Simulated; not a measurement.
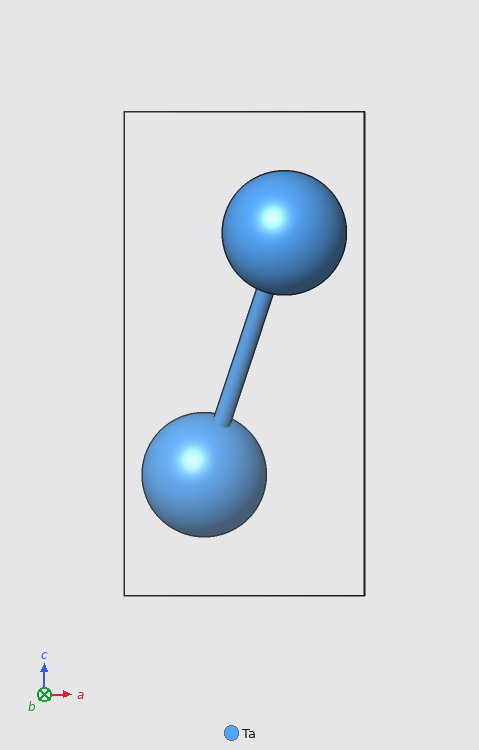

Ball-and-stick representation of a periodic structure, projected along the b axis. The unit cell is outlined; an atom on or near a face, edge or corner is repeated at each equivalent position.

Cell parameters: a = 2.868 Å, b = 2.811 Å, c = 5.091 Å, α = 90.00°, β = 90.00°, γ = 118.05°.

Treated as bonds: Ta–Ta up to 3.15 Å (cut-off distances).

Question: How many atoms belong to the cell?

Answer: 2 (tantalum), counting shared atoms by their share.

Question: What is the topology of the bonding, in broad terms?

Answer: The bonds build a three-dimensional framework.

Question: What pseudo-symmetry does the cell have?

Answer: Strictly the space group is P2_1/m (No. 11, within 0.01 Å). It is a distorted form of a primitive hexagonal structure, space group P6_3/mmc (No. 194) within 0.25 Å: hexagonal close-packed (Mg type).

Provenance: a structure listed in the Materials Project. The cell was then strained or its atoms displaced on purpose. The program was used for an electronic-structure calculation on it.

Time and hardware: the PBEsol single point behind this (2 atoms in its input) took 55 s of wall time on one thread of Arm Neoverse V1, with a peak memory of 1.2 GiB. The host was shared with other jobs. The program was a development build.
